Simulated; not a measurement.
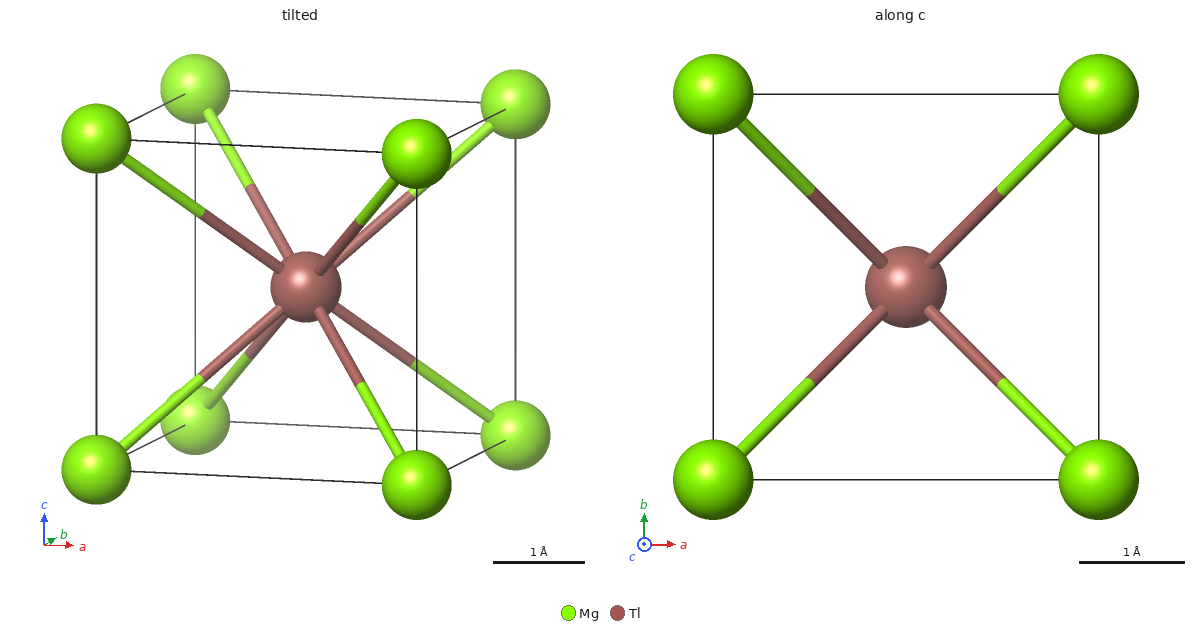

View slightly off an axis and along the c axis, drawn as a ball-and-stick model. The edges of the conventional unit cell are marked. Cell: a = 3.69 Å, b = 3.69 Å, c = 3.69 Å, α = 90.00°, β = 90.00°, γ = 90.00°.

Origin of the cell: a structure as deposited in the Crystallography Open Database. Earlier steps of the study may have refined or changed the cell and positions. It was run through an electronic-structure code as a DFT input.

Q: State composition, symmetry and coordination.

A: Formula: MgTl. Space group Pm-3m (No. 221), lattice primitive cubic. This arrangement goes by the name caesium chloride (CsCl, B2) type. Content of the cell: 1 Mg, 1 Tl (Z = 1). Each Mg has eight Tl in a cubic arrangement at about 3.2 Å. Tl bonds to eight Mg in a cubic arrangement at about 3.2 Å. The bonds build a three-dimensional framework.

Theory: DFT PBE, scalar-relativistic, plane waves, PAW. Numerical settings: plane-wave cutoff 420 eV, Brillouin-zone sampling on a 12×12×12 mesh, Gaussian smearing of 0.1 eV, no spin polarisation.

Q: Metal or not?

A: A metal: bands cross the Fermi level.

Q: How charged are the atoms, by the Bader scheme?

A: Mg +1.19 e; Tl -1.19 e.

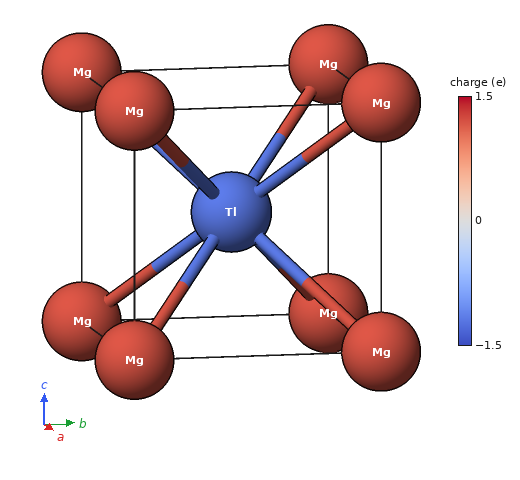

The atoms coloured by those charges. The run's cell of 2 atoms is drawn.

Q: Has the structure come to rest?

A: Yes. All forces vanish to within 0.01 eV/Å. The pressure is 0.0 GPa, close to zero.

Timing: the PBE single point behind this (2 atoms in its input) needed 23 s (wall time) on one thread of Arm Neoverse V1. The command was `dft run input.yaml --threads 1 --pin off --max-ram 2560MiB --backend cpu --events-out ev --progress --plain --runs-dir out`. The host was shared, so the time is rough. The program was a development build.
